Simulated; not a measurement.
## Geometry relaxation, with input and output: HfS2

- system: HfS2 (3 atoms in the cell)
- method: DFT LDA, scalar-relativistic, plane waves, PAW, no spin polarisation

The structure derives from a Materials Project entry. Figures and captions count atoms from 1; the log counts them from 0 in places.

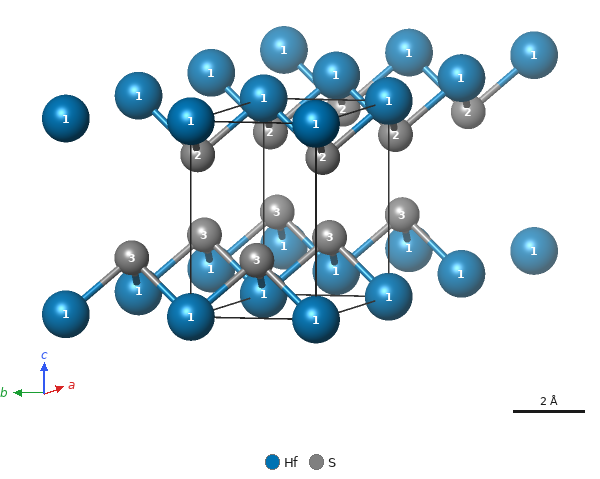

The starting structure (ball-and-stick view of the cell of the calculation, repeated 3 × 2 × 1, seen at an oblique angle; atoms are numbered from 1 in the order of the input). Near neighbours in the crystal (not all of them lie inside the picture): Hf has 6 S at 2.51 Å; S has 3 Hf at 2.51 Å.

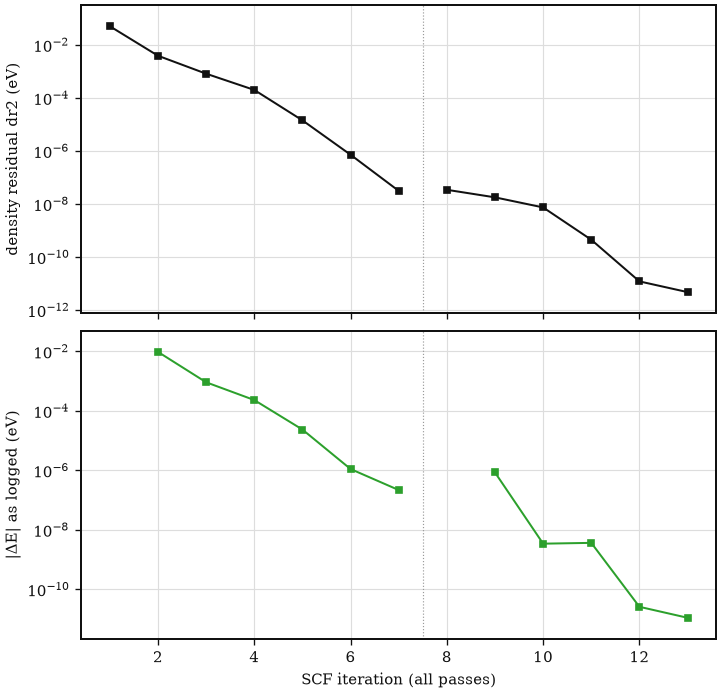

Convergence of the self-consistent field: density residual dr2 and size of the energy change against the SCF iteration. The dotted lines part the SCF passes of the relaxation: geometry steps, rejected trials and re-solves on a re-selected basis. The passes take 7 and 6 iterations.

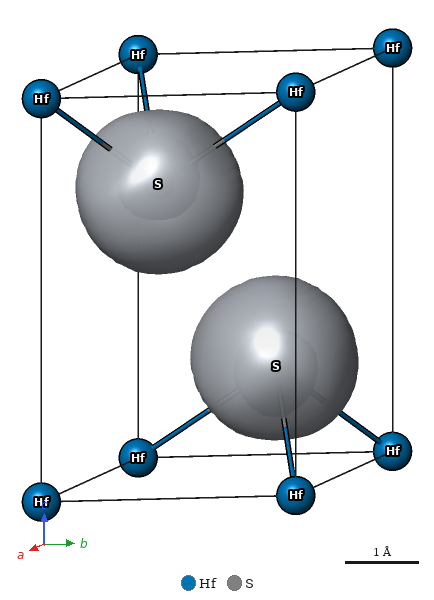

Isosurface of the ELF at 0.75 (grey), seen slightly off an axis. Core shells and regions of very low density are left out. Sticks mark near contacts. The outline is the cell set on symmetry axes. Along the contacts the grid gives the following. Hf–S (2.51 Å): the ELF is about 0.40 at the midpoint. The fields are those of the smooth PAW valence density.

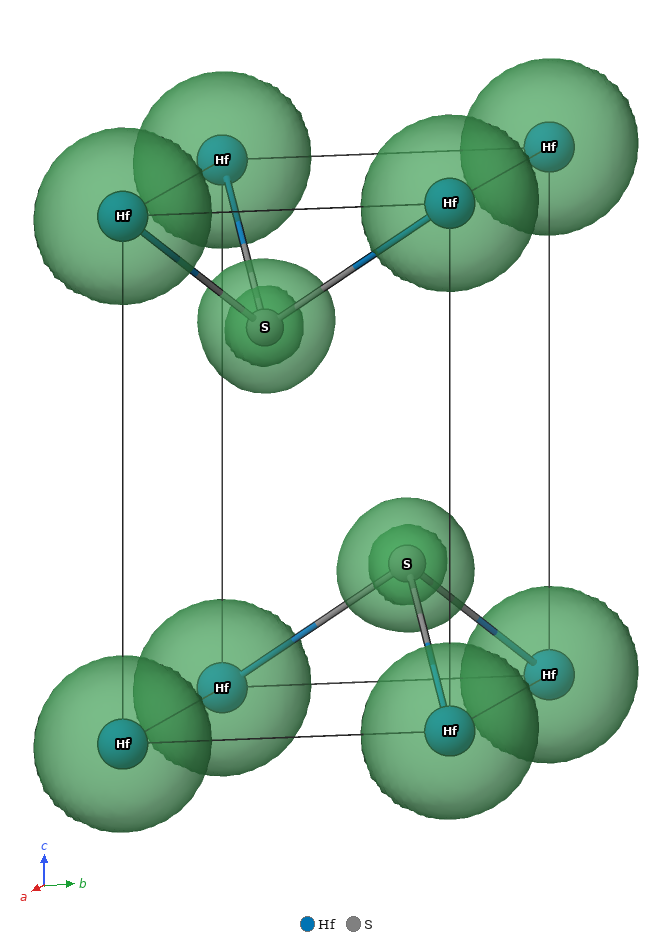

Isosurface of the valence pseudo-density at 1 e/Å³ (green), seen slightly off an axis. Sticks mark near contacts. The outline is the cell set on symmetry axes. At this value the density breaks into separate islands; it holds about 65 % of the electrons treated as valence (semicore included). It is pinched off along the Hf–S (2.51 Å) contacts. On the grid the lowest density along these lines, outside the cores, is 0.48 e/Å³ (Hf–S, 2.51 Å).

These pictures come from the run below.

Input file
```yaml
crystal:
  lattice:
    - [3.5560238841, 0.0, 0.0]
    - [-1.778011942, 3.0796070201, 0.0]
    - [0.0, 0.0, 5.6843525689]
  atoms:
    - { symbol: Hf, position: [0.0, 0.0, 0.0] }
    - { symbol: S, position: [0.6666666667, 0.3333333333, 0.7455770568] }
    - { symbol: S, position: [0.3333333333, 0.6666666667, 0.2544229432] }
basis:
  ecutwfc: 420
kpoints:
  mp_grid: { grid: [12, 12, 6] }
hamiltonian:
  xc: lda
scf:
  occupations: { method: gaussian, width: 0.02 }
output:
  forces: true
  stress: true
  eigenvalues: true
  write_density: true
  write_potential: true
  elf: true
  volumetric_format: npy
relax:
  adjacent_minimum: "off"
  f_tol: 0.005
  max_steps: 80
  cell: { stress_tol: 0.05 }
```

Launch command:
```bash
dft run input.yaml --threads 1 --pin off --max-ram 3072MiB --backend cpu --events-out ev --progress --plain --runs-dir out
```

Log
```
Engine: dft, aarch64-unknown-linux-gnu
Pseudopotentials: kind: paw
Pseudopotential: Hf, paw, valence charge 26, recommended cutoff 420 eV (normal), Hf.paw
Pseudopotential: S, paw, valence charge 6, recommended cutoff 420 eV (normal), S.paw
Functional definition: SPW92
  exchange = slater_x
  correlation = pw_c
Crystal: 3 atoms, lattice volume = 62.250 Å³
Basis set: ecut = 420 eV, 1213 PW (Γ)
Bands: 23, of which v1, the nominal top of the filled ones, is band 19 counted from 1 (18 counted from 0)
Symmetry: 12 space group operations
Space group: P-3m1 (ITA 164), of the structure as read, at distance tolerance 4.0e-5 Å
k-points: 100 of 864
Non-local potential: Hf, projectors of the file, l = 0: 3, l = 1: 2, l = 2: 2, l = 3: 3
Non-local potential: S, projectors of the file, l = 0: 2, l = 1: 2, l = 2: 2
PAW form: soft (Blöchl's): semilocal exchange-correlation on the pseudo side does not see the compensation charge
PAW frozen core: Hf, regenerated for the run's functional, and the local potential with it (the file was generated under x = pbe(κ = 0.804, μ = 0.2195149727645171), c = pbe(β = 0.06672455060314922))
PAW frozen core: S, regenerated for the run's functional, and the local potential with it (the file was generated under x = pbe(κ = 0.804, μ = 0.2195149727645171), c = pbe(β = 0.06672455060314922))
PAW one-centre angular grid: Hf, 590 points (default); XC on 64 Gauss nodes
PAW one-centre angular grid: S, 110 points (default); XC on 64 Gauss nodes
Initial density: superposition of atomic densities (neutral atoms: chi_scale 0, normalization atom), corrected by the library's trained network
Initial wavefunctions: pseudopotential atomic-orbital guess
Functional: x = slater, c = lda
SCF iter   1: F=—  HF=-17220.694118 eV  |F-HF|=—  |Δ(HF+E_count)|=         —  Δρ=7.13e-3  dr2=5.02e-2  ethr=1.77e-3  ⟨swp⟩=6.0  Hψ=9886  notcnv=0
preconditioner: auto → Resta (q_TF=auto, 2.513 Å⁻¹)  ε∞=5.8  [insulator: Δε(μ)=0.477 eV  Ē_g=11.724 eV  σ=0.020 eV  W_gap=1.00  n_scr=22 (ndim 8)  ℏωp=25.8 eV  f_vac=0.032  D(μ)=0.00/eV (n_scr^D=0)  ε∞_Penn≈5.8]
SCF iter   2: F=—  HF=-17220.684537 eV  |F-HF|=—  |Δ(HF+E_count)|=   9.58e-3  Δρ=3.12e-3  dr2=3.87e-3  ethr=1.32e-4  ⟨swp⟩=2.2  Hψ=3588  notcnv=0
SCF iter   3: F=—  HF=-17220.683626 eV  |F-HF|=—  |Δ(HF+E_count)|=   9.11e-4  Δρ=1.34e-3  dr2=8.14e-4  ethr=1.02e-5  ⟨swp⟩=2.0  Hψ=3081  notcnv=0
SCF iter   4: F=—  HF=-17220.683396 eV  |F-HF|=—  |Δ(HF+E_count)|=   2.30e-4  Δρ=5.75e-4  dr2=1.99e-4  ethr=2.14e-6  ⟨swp⟩=2.3  Hψ=4143  notcnv=0
SCF iter   5: F=—  HF=-17220.683373 eV  |F-HF|=—  |Δ(HF+E_count)|=   2.34e-5  Δρ=1.10e-4  dr2=1.42e-5  ethr=5.23e-7  ⟨swp⟩=2.2  Hψ=3778  notcnv=0
SCF iter   6: F=—  HF=-17220.683371 eV  |F-HF|=—  |Δ(HF+E_count)|=   1.10e-6  Δρ=2.62e-5  dr2=7.16e-7  ethr=3.73e-8  ⟨swp⟩=2.0  Hψ=2894  notcnv=0
SCF iter   7: F=-17220.683372 eV  HF=-17220.683372 eV  |F-HF|=4.97e-9  |Δ(HF+E_count)|=   2.16e-7  Δρ=6.00e-6  dr2=3.11e-8  ethr=2.63e-10  ⟨swp⟩=8.7  Hψ=16146  notcnv=0
SCF 1 converged in 7 iterations: F = -17220.683372 eV  dr2 = 3.11e-8
  greatest PAW one-centre occupation: 0.998 electrons in one spin orbital (limit 2), on the Hf atom at site 0 (counted from 0), in its partial waves of l = 3
relax step   1: F+E_penalty+E_count = -17220.68337169 eV  Δ(F+E_penalty+E_count) = +0.000e0 eV  max|allowed force component| = 1.889e-4 eV/Å  Δτ_max = 0.0000 Å  P = -0.015 GPa  Ω = 62.250 Å³  (7 SCF iters, dr2 threshold 1.00e-7 eV, accepted)
Initial density: handed on by an earlier stage of this run
Initial wavefunctions: pseudopotential atomic-orbital guess (no wavefunctions were taken with the density)
iter 1 solved again at ethr=2.53e-7 eV; its pass at ethr=3.10e-3 eV (dr2=9.61e-5 eV) is discarded
SCF iter   1: F=—  HF=-17220.683373 eV  |F-HF|=—  |Δ(HF+E_count)|=         —  Δρ=6.12e-6  dr2=3.41e-8  ethr=2.53e-7  ⟨swp⟩=3.0  Hψ=15857  notcnv=0
eigensolver tolerance schedule: the retry pair's looser diagonalisation over-reported the residual by 2815.19 of it (diagonalisation noise at 0.30 of the residual, at the tolerance the schedule requests for it); recorded, not acted on — ethr = c·dr2/N_el stays at c = 1.0e-1
preconditioner: auto → Resta (q_TF=auto, 2.513 Å⁻¹)  ε∞=5.8  [insulator: Δε(μ)=0.581 eV  Ē_g=11.714 eV  σ=0.020 eV  W_gap=1.00  n_scr=22 (ndim 8)  ℏωp=25.8 eV  f_vac=0.029  D(μ)=0.00/eV (n_scr^D=0)  ε∞_Penn≈5.8]
SCF iter   2: F=—  HF=-17220.683372 eV  |F-HF|=—  |Δ(HF+E_count)|=   8.42e-7  Δρ=4.62e-6  dr2=1.77e-8  ethr=8.98e-11  ⟨swp⟩=2.7  Hψ=4611  notcnv=0
SCF iter   3: F=—  HF=-17220.683372 eV  |F-HF|=—  |Δ(HF+E_count)|=   3.39e-9  Δρ=2.68e-6  dr2=7.38e-9  ethr=4.66e-11  ⟨swp⟩=2.9  Hψ=4128  notcnv=0
SCF iter   4: F=—  HF=-17220.683372 eV  |F-HF|=—  |Δ(HF+E_count)|=   3.61e-9  Δρ=6.61e-7  dr2=4.46e-10  ethr=1.94e-11  ⟨swp⟩=2.0  Hψ=3862  notcnv=0
SCF iter   5: F=—  HF=-17220.683372 eV  |F-HF|=—  |Δ(HF+E_count)|=  2.55e-11  Δρ=1.46e-7  dr2=1.20e-11  ethr=1.00e-12  ⟨swp⟩=4.5  Hψ=12315  notcnv=0
SCF iter   6: F=-17220.683372 eV  HF=-17220.683372 eV  |F-HF|=1.46e-11  |Δ(HF+E_count)|=  1.09e-11  Δρ=6.83e-8  dr2=4.73e-12  ethr=1.00e-12  ⟨swp⟩=5.1  Hψ=10163  notcnv=0
SCF 2 converged in 6 iterations: F = -17220.683372 eV  dr2 = 4.73e-12
relax step   2: F+E_penalty+E_count = -17220.68337170 eV  Δ(F+E_penalty+E_count) = -1.131e-8 eV  max|allowed force component| = 2.052e-4 eV/Å  Δτ_max = 0.0000 Å  P = -0.015 GPa  Ω = 62.250 Å³  stress off target by 2.82e-2 GPa  SCF on the basis re-selected at this cell (its energy is not comparable with the rows above)  (6 SCF iters)
basis re-selected at this cell: Δ(F+E_penalty+E_count) = -1.131e-8 eV, ΔP = -0.000 GPa vs the last step (what re-selecting the basis moved, of the pressure what is left beyond the Pulay correction that the steps carried, after the strain that the cell walked since its last selection, with what the two solves' SCF thresholds leave and, on support functions, any second-order correction that the steps lacked; it is no measure of the basis error at this ecutwfc). This SCF's stress stands 2.82e-2 GPa from its target on what of the cell is left free (relax.cell.stress_tol is 5.00e-2 GPa) and its largest allowed force component is 2.05e-4 eV/Å (relax.f_tol is 5.00e-3 eV/Å): within both
SCF converged after 6 iterations
Free energy (F): -17220.683372 eV
Harris-Foulkes:  -17220.683372 eV  (|F-HF|=1.46e-11)
Internal energy: -17220.683372 eV  (E = F + TS)
E sigma→0 (E₀):  -17220.683372 eV
Fermi energy:    10.415363 eV
--- Per-component energies (eV) ---
  E_band       = -174.521617
  E_kinetic    = 638.348584
  E_local      = -7922.670146  (includes V_loc(G=0)·N_el)
  E_nonlocal   = -1173.057988
  E_hartree    = 3660.577542
  E_xc         = -490.758414
  E_vxc        = -442.947148  (∫ρ·V_xc dr)
  E_paw        = -7823.085287  (= ΣΔE_a)
  E_vpaw       = 1404.649943  (= ΣTr[D̂ρ^β])
  E_aug_tail   = 0.000002  (compensation charges beyond the density's cutoff)
  E_ewald      = -4112.801302
  E_core_change = 2.763638  (= ΣΔE_core)
  E_smearing   = -0.000000  (= −TS)
  E_closure    = 0.000000  (closes the sum)
  Σ components = -17220.683372   (vs F -17220.683372, Δ=0.00e0)
--- Forces (eV/Å), atoms counted from 1 ---
  atom   1  Hf     0.00000000    -0.00000000    -0.00000000
  atom   2  S     -0.00000000     0.00000000    -0.00020516
  atom   3  S      0.00000000    -0.00000000     0.00020516
  max |Σ_I F_I| component: 9.25e-18 eV/Å
--- Stress (GPa, compression-positive) ---
       -0.008129      -0.000000       0.000000
        0.000000      -0.008129      -0.000000
        0.000000      -0.000000      -0.028185
  P = ⅓ Tr σ = -0.0148 GPa (-0.148 kbar)
--- Band table (eV; the first three rows and the last of 100) ---
  k-point 0: bands = ["-51.9042", "-20.6341", "-20.5072", "-20.5072", "-3.4662", "-2.1271", "-1.9135", "-1.8959", "-1.8959", "-1.8812", "-1.8812", "-1.8722", "-1.2371", "4.6903", "7.0583", "7.0583", "9.9603", "9.9603", "10.1254", "11.7910", "11.7910", "12.3213", "15.2480"]
  k-point 1: bands = ["-51.9042", "-20.6342", "-20.5072", "-20.5072", "-3.3967", "-2.1553", "-1.9135", "-1.8959", "-1.8959", "-1.8812", "-1.8812", "-1.8722", "-1.3480", "4.9633", "7.0732", "7.0732", "9.5502", "9.9066", "9.9066", "11.7746", "11.7746", "12.5084", "15.3941"]
  k-point 2: bands = ["-51.9042", "-20.6345", "-20.5072", "-20.5072", "-3.2225", "-2.2553", "-1.9136", "-1.8959", "-1.8959", "-1.8811", "-1.8811", "-1.8722", "-1.5513", "5.6527", "7.1038", "7.1038", "8.4660", "9.8020", "9.8020", "11.7412", "11.7412", "12.6785", "15.7132"]
  k-point 99: bands = ["-51.8940", "-20.6801", "-20.6801", "-20.5774", "-2.0509", "-2.0509", "-1.9046", "-1.8979", "-1.8908", "-1.8908", "-1.8776", "-1.4889", "-1.4889", "5.9288", "5.9288", "6.0932", "7.4591", "8.0393", "8.0393", "12.6951", "13.1137", "13.1137", "16.4089"]
--- Relaxed structure (1 steps of the walk, 1 accepted, 1 SCFs on fresh bases) ---
  F+E_penalty+E_count = -17220.68337170 eV   max|allowed force component| = 2.052e-4 eV/Å   (the final SCF, on the basis selected at the relaxed cell)
  cell:  # Å, volume = 62.2502 Å³
    - [3.5560238841029963, -2.8867463277930743e-11, 0.0]
    - [-1.7780119420264981, 3.079607020111839, 0.0]
    - [0.0, 0.0, 5.6843525689]
  atoms:
    - { symbol: Hf, position: [0.0, 0.0, 0.0] }
    - { symbol: S, position: [0.6666666666666665, 0.33333333333333326, 0.7455770567999999] }
    - { symbol: S, position: [0.3333333333333333, 0.6666666666666666, 0.2544229432] }
```

Trajectory as extended XYZ (Å, eV, eV/Å), 2 frames, from step=1 to step=2
```
3
Lattice="3.5560 0.0000 0.0000 -1.7780 3.0796 0.0000 0.0000 0.0000 5.6844" Properties=species:S:1:pos:R:3:forces:R:3 step=1 energy=-17220.68337 pressure_GPa=-0.01
Hf    0.0000    0.0000    0.0000    0.0000   0.0000   0.0000
S     1.7780    1.0265    4.2381    0.0000   0.0000  -0.0002
S     0.0000    2.0531    1.4462    0.0000   0.0000   0.0002
3
Lattice="3.5560 0.0000 0.0000 -1.7780 3.0796 0.0000 0.0000 0.0000 5.6844" Properties=species:S:1:pos:R:3:forces:R:3 step=2 energy=-17220.68337 pressure_GPa=-0.01
Hf    0.0000    0.0000    0.0000    0.0000   0.0000   0.0000
S     1.7780    1.0265    4.2381    0.0000   0.0000  -0.0002
S     0.0000    2.0531    1.4462    0.0000   0.0000   0.0002
```

Summary

- outcome: converged
- space group (tolerance 0.01 Å): P-3m1 (164)
- electrons treated: 38
- free energy: −17220.6834 eV
- Fermi energy: 10.415 eV
- gap on the k-point mesh: 0.58 eV
- pressure: −0.01 GPa
- final volume: 62.25 Å³
- largest force (length of the vector) at the end: under 0.001 eV/Å
- final cell: a = 3.556 Å, b = 3.556 Å, c = 5.684 Å, α = 90.00°, β = 90.00°, γ = 120.00°
- hardware: 1 thread of Arm Neoverse N1, 24 GiB of memory available, shared host
- wall time: 30 s
- peak memory: 0.41 GiB

Notes

Spin–orbit coupling is left out, which matters for Hf.
